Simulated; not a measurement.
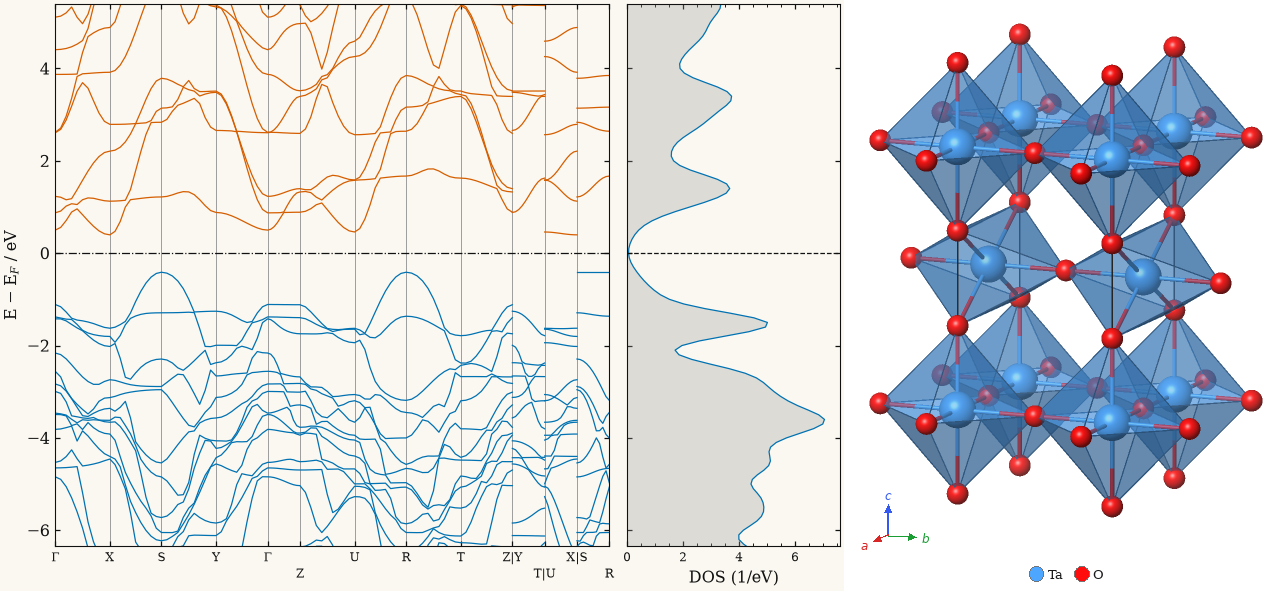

Band structure and density of states, beside the structure. Energies are counted from the Fermi level. The DOS curve is built from the levels of the k mesh with Gaussians 0.55 eV wide, which also blur the band edges; ripples of that width can come from the mesh.

Calculation on Ta2O5, space group Pmmm (No. 47), 7 atoms in the cell; a = 3.68 Å, b = 3.90 Å, c = 6.22 Å, α = 90.00°, β = 90.00°, γ = 90.00°.

PBEsol, Ta d U = 6.2 eV, built-in PAW, no spin polarisation, no spin-orbit coupling, 7×7×5 k mesh, 420 eV cutoff, Fermi-Dirac smearing of 0.05 eV.

Is there a gap? Give its size, its kind and where the band edges lie.

The bands leave a gap. The gap along this path is 0.81 eV and indirect, from the valence-band top at S to the conduction-band bottom at X; the smallest direct gap is 1.61 eV, at Γ. At U the lowest conduction band lies only 0.06 eV higher.

How many bands meet at the valence-band top?

The top valence level at S is a single band, not degenerate (spin aside).

What are the direct gaps at Z, R and Y?

The direct gaps are 2.00 eV at Z, 2.08 eV at R and 2.14 eV at Y.

Spin-orbit coupling is left out, which matters for Ta. The PAW data sets were made with another functional. The cell is at 6 GPa in this functional. In reduced coordinates of the cell that was run, X is (0.5, 0, 0), S is (0.5, 0.5, 0), Y is (0, 0.5, 0), Z is (0, 0, 0.5), U is (0.5, 0, 0.5), R is (0.5, 0.5, 0.5) and T is (0, 0.5, 0.5).

The PBEsol+U band structure behind this (7 atoms in its input) took 6.9 s (wall time) on 4 threads of Arm Neoverse V2, with a peak memory of 0.74 GiB. Launch command: `dft run input.yaml --threads 4 --pin off --max-ram 11264MiB --backend cpu --events-out ev --progress --plain --runs-dir out`. The host was shared with other jobs. The program was a development build.
